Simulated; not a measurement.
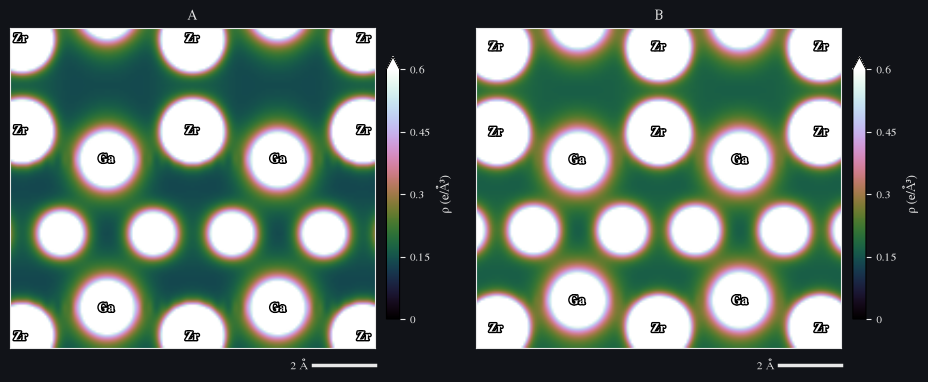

Zr2Ga. The valence electron density of two cells that differ in size and shape, on the (110) plane of each (indices in the axes of the calculation cell), at one length scale and on one colour scale: A has 21.0 Å³ an atom and B 17.9.

Space group I4/mcm.

All numbers below come from DFT r2SCAN, scalar-relativistic, plane waves, PAW.

In a PAW calculation such maps are meaningful between the atoms, not at the nuclei.

Question: What does the compression do to the bonding and the properties?

Answer: From the larger cell to the smaller, the shortest Zr–Ga contact goes from 2.91 to 2.76 Å, and the density at its midpoint from 0.22 to 0.27 e/Å³; Zr–Zr goes from 2.95 to 2.74 Å, and the density at its midpoint from 0.17 to 0.23 e/Å³; the pressure goes from −3.1 to 18 GPa.

Of two timed runs behind this (r2SCAN fixed-volume relaxation; inputs of 6 atoms), the shorter needed 3.2 min of wall time and the longer 3.3 min, on one thread of Arm Neoverse V1. The hosts were shared, and the program was a development build.
